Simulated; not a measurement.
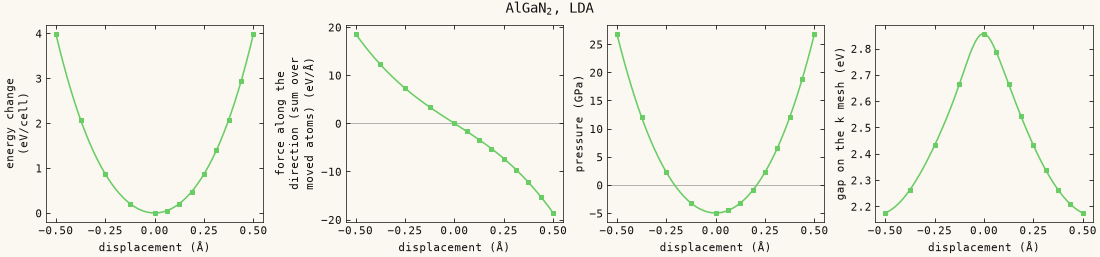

The plot gives the computed energy change, force along the direction (sum over moved atoms), pressure and gap on the k mesh against displacement for AlGaN₂, space group P-4m2 (No. 115).

The given structure:
```xyz
4
Lattice="3.1409 0.0000 0.0000 0.0000 3.1409 0.0000 0.0000 0.0000 4.4238" Properties=species:S:1:pos:R:3 pbc="T T T"
Al    1.5704    1.5704    2.2119
Ga    0.0000    0.0000    0.0000
N     1.5704    0.0000    3.2660
N     0.0000    1.5704    1.1579
```

Method: all atoms of one element of a crystal moved along a line, all else fixed, by plane-wave density functional theory with PAW datasets, free energies less that of the undisturbed cell, pressure positive in compression; scalar-relativistic. Level: LDA, no spin polarisation.

wave cutoff 420 eV; k mesh 8×8×6; occupations Gaussian; smearing width 0.05 eV; k shift (0, 0, 0) (mesh steps); start as given; moved element N; direction (1, 0, 0) (Cartesian unit vector).

The points at displacement −0.375, −0.125, 0.25 and 0.5 follow from computed ones by symmetry.

Is the starting structure at a minimum along this coordinate?

Answer. Yes: the energy rises on both sides of the starting structure, which is therefore a minimum along this path.

How does the force along the direction (sum over moved atoms) vary with displacement?

Answer. It falls from 18.6 eV/Å at displacement −0.5000 Å to −18.6 eV/Å at 0.5000 Å, and changes sign near 0.00 Å.

Note: reference crystal is not relaxed.

Cost: 9 of the runs behind this (LDA single point; inputs of 4 atoms) took 15 to 39 s of wall time each (median 28 s), on one thread of Intel Xeon at 2.5 GHz (Skylake/Cascade Lake). Launch command: `dft run input.yaml --threads 1 --pin off --max-ram 2560MiB --backend cpu --events-out ev --progress --plain --runs-dir out`. The hosts were shared, so the times are rough. The program was a development build.
